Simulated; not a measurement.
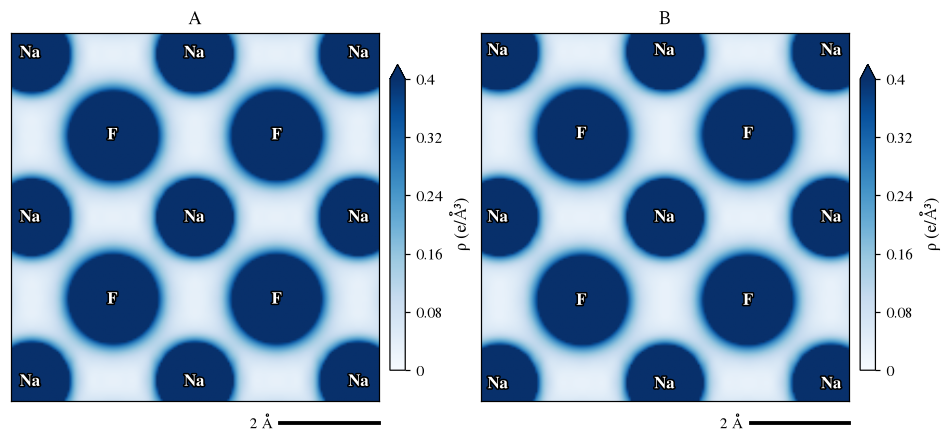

NaF. The valence pseudo-density of two cells that differ in size, on the (110) plane of each (indices in the axes of the calculation cell), at one length scale and on one colour scale; one has 12.5 and the other 13.1 Å³ an atom.

Space group I4/mmm.

Theory: DFT PBEsol, scalar-relativistic, plane waves, PAW.

**Which is the denser cell? Describe the effect of the change.**

Panel A is the smaller cell, by 4 % in volume. From the larger cell to the smaller, Na–F goes from 2.39 to 2.36 Å, and the density at its midpoint from 0.13 to 0.14 e/Å³; the pressure goes from −2.2 to −0.2 GPa; the Kohn–Sham gap goes from 5.9 eV to 6.1 eV.

Time and hardware: of two timed runs behind this (PBEsol single point), the shorter took 1.2 s of wall time and the longer 1.3 s, on one thread of Arm Neoverse V2. Shared hosts; development build.
